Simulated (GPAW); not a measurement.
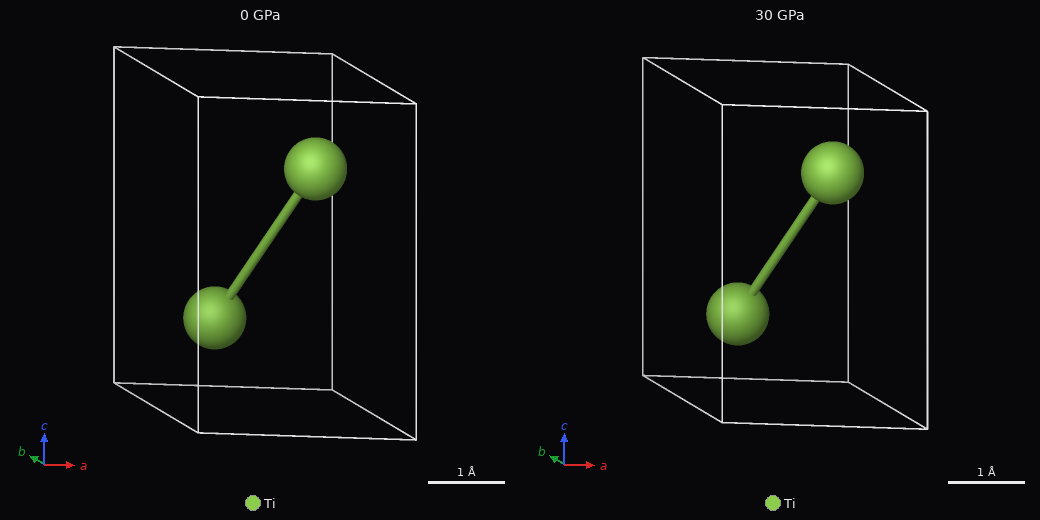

Ti, hexagonal close-packed (Mg type), space group P6₃/mmc (No. 194), relaxed (cell and atoms) under a series of hydrostatic pressures; the conventional cell is drawn at the lowest and the highest, to one scale (sticks follow a distance rule). The start was a structure as deposited in the Crystallography Open Database.

Alike in all runs: GPAW 26.7.0; functional PBEsol; potentials PAW data sets generated in the run's folder for this functional; cutoff 600 eV; k mesh 8 × 8 × 4 on the run's cell of 2 atoms; occupations fermi-dirac, width 0.05 eV; no spin polarisation; no spin-orbit coupling.

| pressure (GPa) | volume (Å³/atom) | a (Å) | c (Å) |
| --- | --- | --- | --- |
| 0.0 | 16.648 | 2.902 | 4.566 |
| 2.0 | 16.384 | 2.886 | 4.543 |
| 5.0 | ? | ? | ? |
| 10.1 | 15.489 | 2.829 | 4.469 |
| 20.0 | 14.630 | 2.775 | 4.389 |
| 30.0 | 13.933 | 2.729 | 4.320 |

**Fit a third-order Birch-Murnaghan equation to the rows given and use it to fill in the volume that is left out.**

The fit gives V0 = 16.64 Å³/atom, B0 = 124 GPa and B0′ = 3.5, which puts the volume at 5.0 GPa at 16.02 Å³/atom. The run gave volume 16.021 Å³/atom; a 2.864 Å; c 4.511 Å.

**Which axis yields most up to 30 GPa?**

The axes shrink nearly alike: a −5.9 %, c −5.4 %, against −16.3 % in volume.

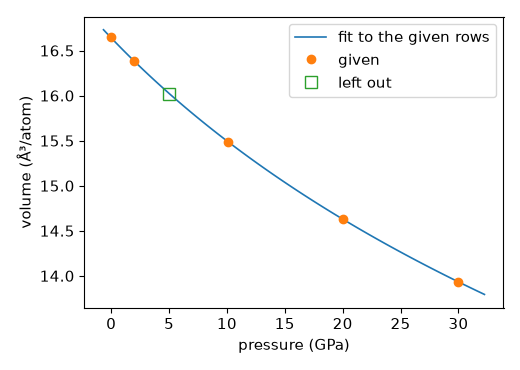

Volume against pressure, with the fit. The structure was kept in its own symmetry, so a change to another phase within this range wouldn't be seen.

Caveat: later steps reuse the first step's grids.

Run times: 6 timed runs behind this (PBEsol cell relaxation; inputs of 2 atoms) needed 2.5 to 4 min of wall time each (median 3.6 min), on one thread of Intel Xeon at 2.5 GHz (Skylake/Cascade Lake). The hosts were shared, so the times are rough.
